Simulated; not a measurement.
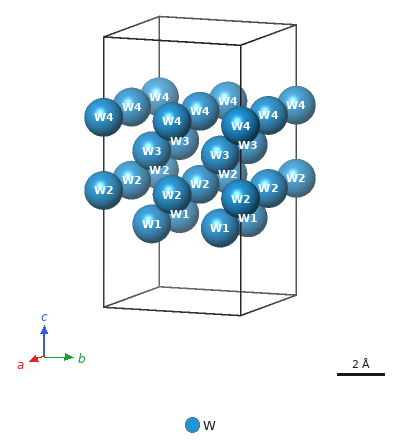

Fig. 1: The structure of run A (spheres-only view of the 2 × 2 repeat of the cell, with the vacuum cut short, seen slightly off an axis; atoms are numbered from 1 in the order of the input). An atom can appear more than once, as a periodic image.

# W: a failed or faulty run and its cure

System: W (slab, 4 atoms in the cell).
Method of run A: DFT, PBE, plane waves, PAW, PAW set soft_1.

The structure derives from an entry of the Crystallography Open Database. The input holds or restrains some coordinates. Text and figures count atoms from 1; the logs count them from 0 in places.

## The input, run A
```yaml
crystal:
  lattice:
    - [3.1836991704, 0.0, 0.0]
    - [0.0, 3.1836991704, 0.0]
    - [0.0, 0.0, 18.7755487556]
  atoms:
    - { symbol: W, position: [0.5, 0.5, 0.3728253214] }
    - { symbol: W, position: [0.0, 0.0, 0.4576084405] }
    - { symbol: W, position: [0.5, 0.5, 0.5423915595] }
    - { symbol: W, position: [0.0, 0.0, 0.6271746786] }
basis:
  ecutwfc: 420
kpoints:
  mp_grid: { grid: [9, 9, 1] }
hamiltonian:
  xc: pbe
  pseudopotentials: { kind: paw, paw: { folder: soft_1 } }
scf:
  occupations: { method: fermi_dirac, width: 0.3 }
  n_extra_bands: 0
  max_iter: 50
output:
  forces: true
  eigenvalues: true
relax:
  adjacent_minimum: "off"
  f_tol: 0.03
  max_steps: 50
  constraints: [{ sites: [0, 1] }]
efield:
  axis: 3
  dipole_correction: true
  ramp_width: 0.04
```

Command:
```bash
dft run input.yaml --threads 8 --pin off --max-ram 22528MiB --backend cpu --events-out ev --progress --plain --runs-dir out
```

Hardware: 8 threads of Arm Neoverse N1, 98 GiB of memory available, shared host.

## Output (run A)
```
Error: inconsistent input (scf.n_extra_bands, scf.occupations.method): n_bands = 28 leaves no empty band above the 28 bands per channel that the deck's 56 electrons occupy, and the occupations search for the Fermi level (a smearing at a finite width, or tetrahedra): a level found among occupied bands alone can fill a metal as an insulator; raise scf.n_extra_bands until at least 29 bands are solved (omitted, it auto-derives to 39) (see scf.n_extra_bands in the input reference)
```

What should be changed in this input?

A setting was made wrong on purpose: too few bands (`scf.n_extra_bands` and `scf.occupations`). Smearing needs empty bands above the Fermi level. The program refused the input: “inconsistent input (scf.n_extra_bands, scf.occupations.method): n_bands = 28 leaves no empty band above the 28 bands per channel that the deck's 56 electrons occupy, and the occupations search for the Fermi level (a smearing at a finite width, or tetrahedra): a level found among occupied bands alone can fill a metal as an insulator …”

A run of the same system that converges differs from this input as follows (lines with − go, lines with + come):
```diff
-  occupations: { method: fermi_dirac, width: 0.3 }
-  n_extra_bands: 0
-  max_iter: 50
+  occupations: { method: gaussian, width: 0.1 }
```

## Output, shortened to warnings, some set-up lines, iterations and results (run B)
```
Basis set: ecut = 420 eV, 3719 PW (Γ), exchange–correlation on 48×48×256 points (8 copies of the dense FFT grid, shifted against one another)
Symmetry: 8 space group operations
k-points: 15 of 81
Initial density: superposition of atomic densities (neutral atoms: chi_scale 0, normalization atom)
[...]
SCF iter   1: F=—  HF=-41541.632440 eV  |F-HF|=—  |Δ(HF+E_count)|=         —  Δρ=4.83e-2  dr2=2.80e1  ethr=3.10e-3  p=0.000 e·Å  D=7.39e-14 V/Å  ΔV_dip=-0.00 eV  …
SCF iter   2: F=—  HF=-41549.047361 eV  |F-HF|=—  |Δ(HF+E_count)|=    7.41e0  Δρ=9.98e-2  dr2=2.11e2  ethr=3.10e-3  p=-0.000 e·Å  D=-4.19e-4 V/Å  ΔV_dip=0.01 eV  …
SCF iter   3: F=—  HF=-41538.916167 eV  |F-HF|=—  |Δ(HF+E_count)|=    1.01e1  Δρ=2.37e-2  dr2=7.34e0  ethr=3.10e-3  p=-0.000 e·Å  D=-6.78e-5 V/Å  ΔV_dip=0.00 eV  …
SCF iter   4: F=—  HF=-41538.227658 eV  |F-HF|=—  |Δ(HF+E_count)|=   6.89e-1  Δρ=6.16e-3  dr2=4.04e-1  ethr=3.10e-3  p=0.000 e·Å  D=4.68e-5 V/Å  ΔV_dip=-0.00 eV  …
SCF iter   5: F=—  HF=-41538.204246 eV  |F-HF|=—  |Δ(HF+E_count)|=   2.34e-2  Δρ=2.49e-3  dr2=1.41e-1  ethr=7.21e-4  p=-0.000 e·Å  D=-9.84e-5 V/Å  ΔV_dip=0.00 eV  …
[... 31 lines ...]
SCF iter   4: F=—  HF=-41538.396831 eV  |F-HF|=—  |Δ(HF+E_count)|=   5.29e-5  Δρ=3.25e-5  dr2=4.03e-6  ethr=1.05e-6  p=0.004 e·Å  D=4.25e-3 V/Å  ΔV_dip=-0.08 eV  …
SCF iter   5: F=—  HF=-41538.396798 eV  |F-HF|=—  |Δ(HF+E_count)|=   3.30e-5  Δρ=1.23e-5  dr2=5.85e-7  ethr=7.20e-9  p=0.004 e·Å  D=4.18e-3 V/Å  ΔV_dip=-0.08 eV  …
SCF iter   6: F=-41538.396798 eV  HF=-41538.396798 eV  |F-HF|=1.49e-8  |Δ(HF+E_count)|=   2.44e-7  Δρ=4.17e-6  dr2=6.47e-8  ethr=1.79e-10  p=0.004 e·Å  D=4.15e-3 V/Å  …
SCF 5 converged in 6 iterations: F = -41538.396798 eV  dr2 = 6.47e-8
relax step   5: F+E_penalty+E_count = -41538.39679837 eV  Δ(F+E_penalty+E_count) = -4.602e-4 eV  max|allowed force component| = 6.305e-3 eV/Å  Δτ_max = 0.0112 Å  (6 SCF …
SCF converged after 6 iterations
Free energy (F): -41538.396798 eV
Harris-Foulkes:  -41538.396798 eV  (|F-HF|=1.49e-8)
Internal energy: -41538.361159 eV  (E = F + TS)
E sigma→0 (E₀):  -41538.378979 eV
Entropy (-TS):   -0.035639 eV (-8.910 meV/atom)
Fermi energy:    4.751578 eV
Dipole field:    D = 0.004270 V/Å  (p = 0.004490 e·Å, saw-weighted, corrected)
Work function:   Φ+ = 4.0976 eV   Φ− = 4.1778 eV
Levels:          The Fermi level and band energies are counted from a zero that moves with the ramp; work functions are not
--- Per-component energies (eV) ---
  E_band       = -1296.499640
  E_kinetic    = 1677.095007
  E_local      = -41684.820003  (includes V_loc(G=0)·N_el)
  E_nonlocal   = -99.044432
  E_hartree    = 20187.495511
  E_xc         = -1063.245709
  E_vxc        = -915.270349  (∫ρ·V_xc dr)
  E_paw        = -34311.046499  (= ΣΔE_a)
  E_vpaw       = -649.454785  (= ΣTr[D̂ρ^β])
  E_aug_tail   = 0.000602  (compensation charges beyond the density's cutoff)
  E_efield     = 0.000010  (sawtooth field / dipole correction)
  E_vefield    = 0.003991  (∫n·V_field dr)
  E_ewald      = 13755.204354
  E_smearing   = -0.035639  (= −TS)
  E_closure    = -0.000000  (closes the sum)
  Σ components = -41538.396798   (vs F -41538.396798, Δ=0.00e0)
--- Forces (eV/Å), atoms counted from 1 ---
  atom   1  W     -0.00000000     0.00000000     1.93710856
  atom   2  W     -0.00000000     0.00000000    -1.94203491
  atom   3  W     -0.00000000     0.00000000     0.00630501
  atom   4  W     -0.00000000     0.00000000    -0.00163014
  max |Σ_I F_I| component: 2.51e-4 eV/Å
--- Relaxed structure (5 steps of the walk, 5 accepted, 0 SCFs on fresh bases) ---
  F+E_penalty+E_count = -41538.39679837 eV   max|allowed force component| = 6.305e-3 eV/Å
  atoms:
    - { symbol: W, position: [0.5, 0.5, 0.3728253214] }
    - { symbol: W, position: [0.0, 0.0, 0.4576084405] }
    - { symbol: W, position: [0.5, 0.5, 0.5459347043101248] }
    - { symbol: W, position: [9.452103911334599e-35, 0.0, 0.6200925291902204] }
```

## The two runs side by side

| quantity | run A | run B |
| --- | --- | --- |
| outcome | refused | converged |
| free energy per atom (eV) | – | −10384.5992 |
| gap on the mesh (eV) | – | 0.00 |
| work function (eV) | – | 4.10 |
| largest force (eV/Å) | – | 1.942 |
| SCF iterations | – | 31 |
| irreducible k-points | – | 15 |

Notes on run B: Spin–orbit coupling is left out, which matters for W.
